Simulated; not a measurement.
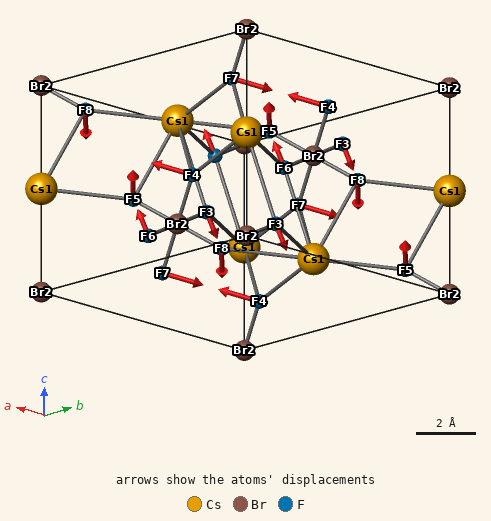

One vibrational mode of solid CsBrF$_{6}$ at the zone centre. The red arrows are the displacements of the atoms (eigenvector over the root of the mass), of arbitrary overall length and sign. Style: ball-and-stick. Shown: the conventional cell (3 times the calculation's cell), from a free direction. Lengths and directions refer to the drawn axes.

The calculation used DFT PBEsol, scalar-relativistic, plane waves, PAW. Set-up: plane-wave cutoff 420 eV; k-point mesh 6 × 6 × 6; occupations gaussian; smearing width 0.05 eV; no spin polarisation.

Frequencies are those without the non-analytic (LO–TO) term.

Give the symmetry, activity and frequency of this mode.

This is the E_g mode (doubly degenerate; one member of the set is drawn) at 234 cm⁻¹, optical level 9 of 14, counted from below, Raman-active by symmetry. The Cs and Br atoms stay at rest; atoms of one kind move against one another, with no net shift of their sublattice.

Timing: the PBEsol phonon run behind this took 4.8 min of wall time on 2 threads of Arm Neoverse V1, with a peak memory of 0.76 GiB. The host was shared, so the time is rough. The program was a development build.
